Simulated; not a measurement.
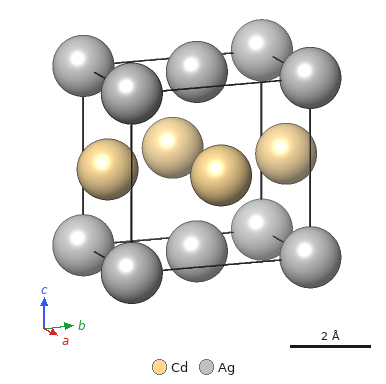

Drawn in the spheres-only manner and seen slightly off an axis. The frame is the conventional unit cell; atoms at its boundary are shown with their periodic copies. Cell: a = 3.359 Å, b = 4.849 Å, c = 4.654 Å, α = 90.00°, β = 90.00°, γ = 90.00°.

Describe the arrangement of the atoms.

Formula: CdAg. The lattice is base-centred orthorhombic and the space group Cmmm (No. 65). In the cell are 2 Cd, 2 Ag, which makes 2 formula units. Cd is linked to four Ag and four Cd in a cubic arrangement (about 2.9 Å to Ag, 2.9 Å to Cd). Each Ag atom is coordinated by four Cd and four Ag in a cubic arrangement (about 2.9 Å to Cd, 2.9 Å to Ag).

Its origin is a structure listed in the Materials Project. The cell was then strained or its atoms displaced on purpose. A calculation with the program used it as input.

The r2SCAN single point behind this (2 atoms in its input) took 29 s of wall time on one thread (processor not recorded). The program was a development build.
